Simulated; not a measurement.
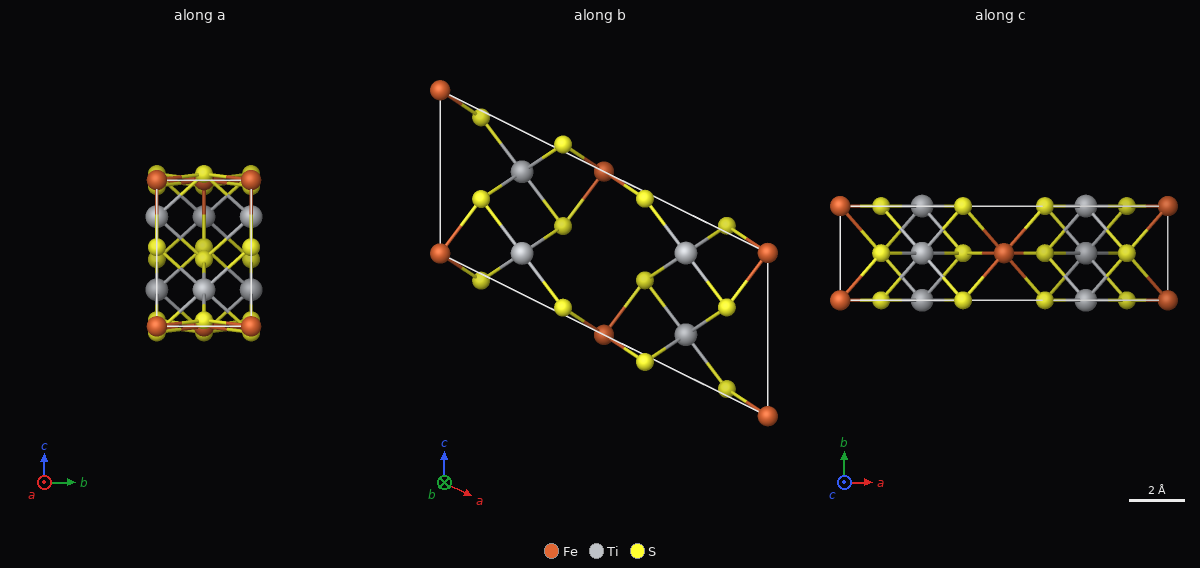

Ball-and-stick model, viewed along the a axis, along the b axis and along the c axis. Atoms at the boundary of the conventional unit cell (the box) are drawn once for each face, edge or corner they touch.

Bond cut-offs: Fe–S up to 3.08 Å, S–Ti up to 3.13 Å (cut-off distances).

The composition is Ti$_{2}$FeS$_{4}$.

To which atoms is each Ti bonded?

Each Ti has six S in an octahedral arrangement at about 2.5 Å. Some metal-metal contacts may not be counted.

What is the topology of the bonding, in broad terms?

The bonds build a three-dimensional framework.

The cell started as a structure as deposited in the Crystallography Open Database. Earlier steps of the study may have refined or changed the cell and positions. An electronic-structure calculation with the program was run on it.

At this level of theory the cell isn't at rest (stretched, at -9 GPa and forces up to 0.6 eV/Å), so its distances can differ from those at equilibrium, the more so the softer the solid.

Timing: the run behind this (7 atoms in its input) took 1.7 min of wall time on 2 threads (processor not recorded). The program was a development build.
